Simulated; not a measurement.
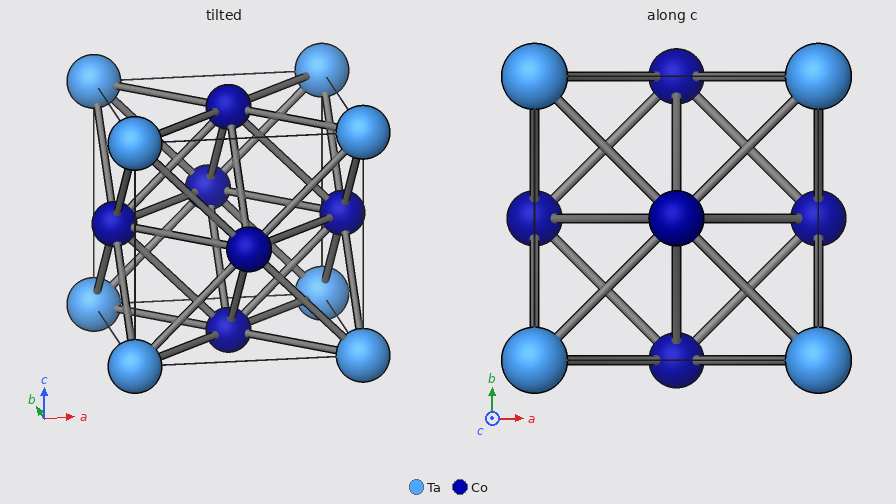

Ball-and-stick representation of a periodic structure, projected slightly off an axis and along the c axis. Thin lines show the conventional unit cell, with boundary atoms drawn in all their periodic places. Cell: a = 3.64 Å, b = 3.64 Å, c = 3.64 Å, α = 90.00°, β = 90.00°, γ = 90.00°.

The structure comes from a structure as deposited in the Crystallography Open Database. Earlier steps of the study may have refined or changed the cell and positions. The program was used for an electronic-structure calculation on it.

Question: What structure is drawn here?

Answer: Formula: TaCo$_{3}$. The lattice is primitive cubic and the space group Pm-3m (No. 221). The arrangement is known as Cu₃Au (L1₂) type. Counting shared atoms by their share gives 1 Ta, 3 Co, or 4 atoms. Each Ta atom is coordinated by twelve Co in a cuboctahedral arrangement at about 2.6 Å. About every Co there are eight Co and four Ta in a cuboctahedral arrangement (about 2.6 Å to Co, 2.6 Å to Ta). Some metal-metal contacts may not be counted. The bonds build a three-dimensional framework.

Run with DFT PBE, scalar-relativistic, plane waves, PAW and these settings: plane waves to 420 eV, a 12×12×12 grid in reciprocal space, Gaussian smearing of 0.1 eV, no spin polarisation (a spin-restricted run, not always the ground state).

Question: Does it come out as a metal, or with a gap?

Answer: No gap: in this calculation bands cross the Fermi level.

Question: What charge does Bader's analysis assign to each element?

Answer: Ta +1.18 e; Co -0.39 e.

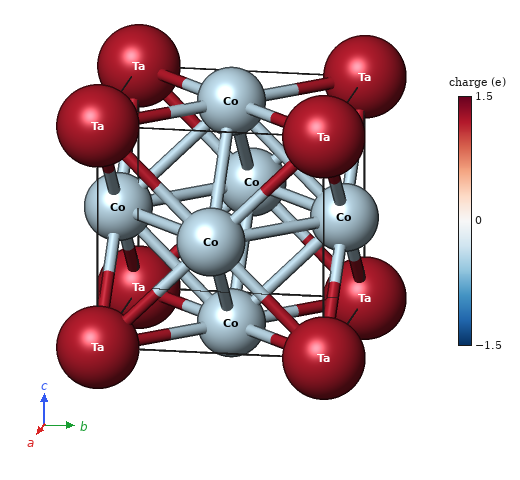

The atoms coloured by those charges. The run's cell of 4 atoms is drawn.

Question: Is this the optimised geometry for these settings?

Answer: Yes. All forces vanish to within 0.01 eV/Å. The pressure is 0.0 GPa, close to zero.

The PBE single point behind this (4 atoms in its input) took 48 s (wall time) on one thread of Arm Neoverse V2, with a peak memory of 0.43 GiB. The command was `dft run input.yaml --threads 1 --pin off --max-ram 2560MiB --backend cpu --events-out ev --progress --plain --runs-dir out`. The host was shared, and the program was a development build.
